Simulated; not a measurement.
In$_{2}$Se$_{3}$

```xyz
5
Lattice="3.9578 0.0009 -0.0031 -1.9798 3.4273 -0.0031 0.0090 0.0154 9.5383" Properties=species:S:1:pos:R:3 pbc="T T T"
In    1.9859    1.1567    7.6771
In    0.0008    2.2888    1.8549
Se   -0.0002    0.0009    0.0000
Se    1.9810    1.1484    3.1825
Se    0.0057    2.2971    6.3496
```

Space group P-3m1 (the run itself found P-1); a cell that goes back to a database of computed crystals (as listed there, or changed since), not necessarily the ambient phase; started from the database structure prototype, which need not be the ambient phase; computed pressure about 3 GPa in this cell.

Method: DFT, PBE, plane waves, PAW.

**Predict the valence pseudo-density and electron localisation function between the atoms.**

In–Se (2.64 Å): ρ is about 0.41 e/Å³ halfway; the ELF is about 0.50 at the midpoint.
In–Se (2.95 Å): ρ is about 0.23 e/Å³ halfway; the ELF is about 0.40 at the midpoint and 0.15 at its lowest between the atoms.

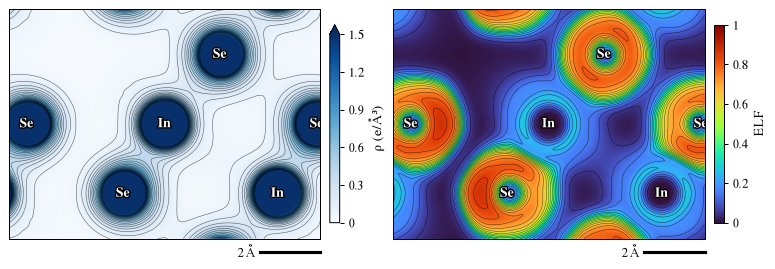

Computed valence pseudo-density and electron localisation function on the (110) plane of the conventional cell, in this order. 

In a PAW calculation such maps are meaningful between the atoms, not at the nuclei.

Cost: the PBE band structure behind this (5 atoms in its input) took 45 s on 4 threads of Arm Neoverse V1, with a peak memory of 1.2 GiB. Command: `dft run input.yaml --threads 4 --pin off --max-ram 5529MiB --backend cpu --events-out ev --progress --plain --runs-dir out`. The host was shared, so the time is rough. The program was a development build.
